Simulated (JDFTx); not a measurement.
**HfS: 7 runs along one coordinate**

System: HfS (P-6m2, 2 atoms in the cell).
Method: Kohn-Sham DFT of a periodic cell, PBE, PseudoDojo-SR-PBE-0.5-standard, no spin polarisation (JDFTx 1.7.0 (patched build)).

The 7 runs differ only in the geometry, by an even scaling of the cell at fixed fractional positions. The structure derives from a Materials Project entry.

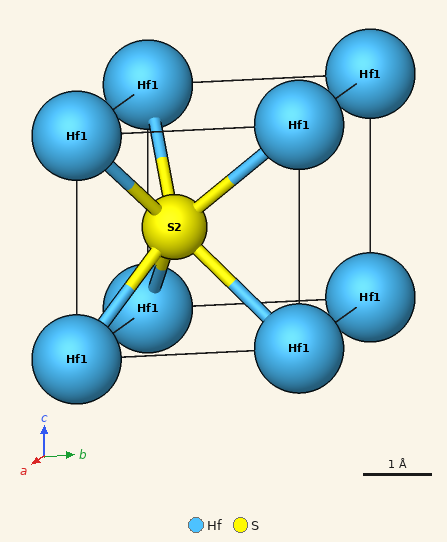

Figure 1. The structure of run 4 (ball-and-stick view of the cell of the calculation, seen slightly off an axis; atoms are numbered from 1 in the order of the input).

## Input of run 4
```
lattice \
    6.3970933118    -3.1985466559     0.0000000000 \
    0.0000000000     5.5400453183     0.0000000000 \
    0.0000000000     0.0000000000     6.4803167811
coords-type Lattice
ion Hf     0.0000000000     0.0000000000     0.0000000000 1
ion S      0.6666666667     0.3333333333     0.5000000000 1

ion-species pseudo/Hf.upf
ion-species pseudo/S.upf
elec-cutoff 29 232
elec-ex-corr gga-PBE
kpoint-folding 9 9 8
elec-smearing Fermi 0.0018374661
elec-n-bands 15
electronic-SCF nIterations 100 energyDiffThreshold 1e-09
electronic-minimize nIterations 30 energyDiffThreshold 1e-7
forces-output-coords Cartesian

dump-name run.$VAR
dump End Ecomponents EigStats BandEigs Kpoints Forces Stress
```

Command:
```bash
jdftx -c 1 -i HfS.in -o HfS.out
```

Run 2 differs from it as follows:
```diff
-    6.3970933118    -3.1985466559     0.0000000000 \
-    0.0000000000     5.5400453183     0.0000000000 \
-    0.0000000000     0.0000000000     6.4803167811
+    6.3106355064    -3.1553177533     0.0000000000 \
+    0.0000000000     5.4651706625     0.0000000000 \
+    0.0000000000     0.0000000000     6.3927341964
```

## Results, with one run withheld

| run | volume per atom (Å³) | free energy per atom, from the lowest run given (meV) | pressure (GPa) |
| --- | --- | --- | --- |
| 1 | 15.995 | 50.77 | 13.74 |
| 2 | 16.336 | ? | ? |
| 3 | 16.676 | 10.00 | 5.70 |
| 4 | 17.016 | 1.55 | 2.28 |
| 5 | 17.357 | 0.00 | −0.80 |
| 6 | 17.697 | 4.65 | −3.56 |
| 7 | 18.037 | 14.88 | −6.05 |

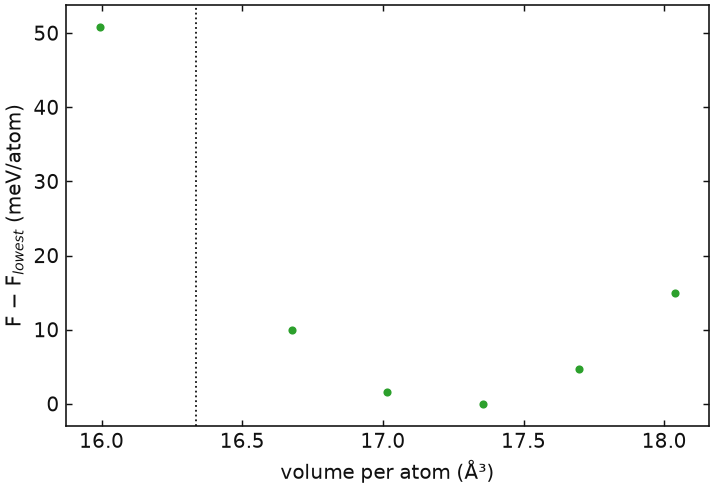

Figure 2. Free energy per atom of the runs given; the dotted line marks run 2.

Fit the runs given and predict run 2.

A cubic polynomial in V^(−2/3) (the Birch–Murnaghan form), fitted to the 6 runs given, misses them by under 0.01 meV per atom. With x = V^(−2/3) − 0.15062 Å⁻², it reads F = 0.49082 + 1536.1 x + 8.2643e+05 x² + 9.0069e+05 x³ (meV per atom). At run 2 it gives 26.09 meV per atom, and the run itself gives 26.12. The slope of the fit gives a pressure −dF/dV of 9.52 GPa there, and the run prints 9.51 GPa. The fit has its minimum at 17.267 Å³ per atom, where V d²F/dV² gives 152 GPa. Cell shape and fractional positions are held, so this is the stiffness under even scaling; the relaxed bulk modulus wasn't computed.

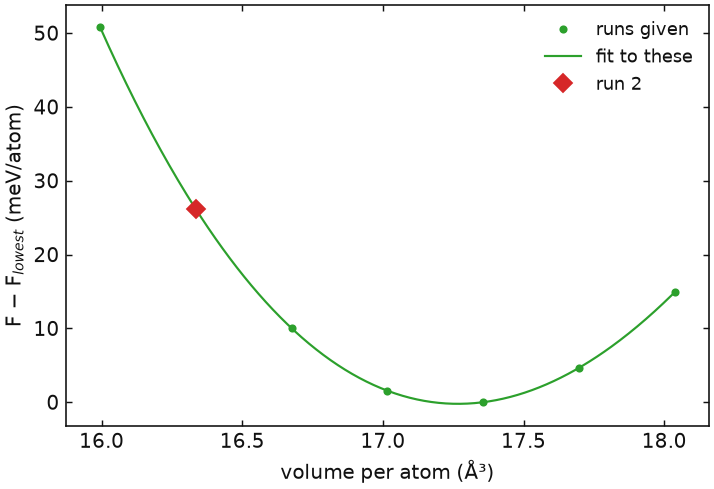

Figure 3. The fit and the withheld run.

## Some lines of the output (run 2)
```
[...]
unit cell volume = 220.477
     Etot =      -60.4519247109445814
        F =      -60.4519611556265346
	HOMO-LUMO gap: +0.009378
	Optical gap  : +0.021707 at state 55 ( [ +0.333333 +0.333333 +0.000000 ] spin 0 )
```

Notes: Spin–orbit coupling is left out, which matters for Hf.

Run times: 7 timed runs behind this (PBE equation of state; inputs of 2 atoms) needed 49 to 54 s of wall time each (median 49 s), on one thread of Arm Neoverse V2. The hosts were shared, so the times are rough.
